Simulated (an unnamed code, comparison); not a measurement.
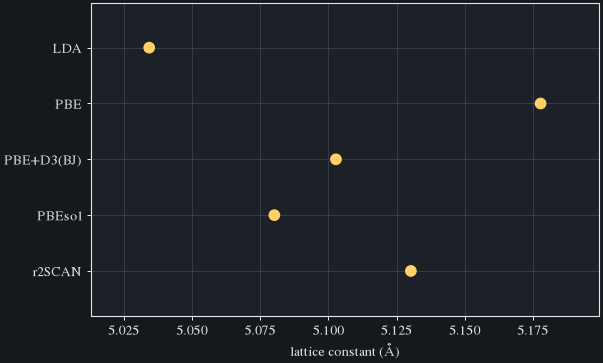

The plot gives the lattice constant a (R32, standard setting, hexagonal axes) of Au₅Sn (trigonal), space group R32 (No. 155) by several levels of theory; the measured value is left out.

Calculation (unnamed code): density functional and related methods for the ideal system with static nuclei, beside a published experiment.

The measurement: literature experimental structure.

Settings: LDA: 420 eV, k mesh 9×9×9, own relaxed cell; PBE: 420 eV, k mesh 9×9×9, own relaxed cell; PBE+D3(BJ): 420 eV, k mesh 9×9×9, own relaxed cell; PBEsol: 420 eV, k mesh 9×9×9, own relaxed cell; r2SCAN: 500 eV, k mesh 9×9×9, own relaxed cell.

> Where does the measured value lie?

The measured value is 5.092 Å. About equally near: PBE+D3(BJ); PBEsol. From nearest to farthest: PBE+D3(BJ) 5.103 (+0.2 %); PBEsol 5.080 (−0.2 %); r2SCAN 5.130 (+0.8 %); LDA 5.034 (−1.1 %); PBE 5.178 (+1.7 %) (values in Å). The measurement lies within the span of the levels: LDA falls short and PBE overshoots, the usual pattern of over- and underbinding.

Keep in mind: measured value quoted from an earlier experiment; about the measurement: Literature experimental structure used as DFT input; measurement temperature not given; about the measurement and the calculation: same hexagonal-axis constant of the same trigonal phase; measurement temperature not given.

Notes kept with the whole set of runs made for this paper; some concern runs or levels that aren't shown here:
- Cells, moduli and phonons were computed without spin-orbit coupling.

Wall time of the runs with 6 atoms in the input, where recorded: PBE single point, 4.2 s; PBEsol cell relaxation, 89 s; LDA cell relaxation, 1.7 min; PBE+D3(BJ) cell relaxation, 1.8 min; PBE cell relaxation, 1.8 min; r2SCAN cell relaxation, 2.6 min. They ran on 2 threads of Intel Xeon 6975P-C (Granite Rapids). This isn't a like-for-like benchmark. The hosts were shared with other jobs. The unnamed code was a development build.
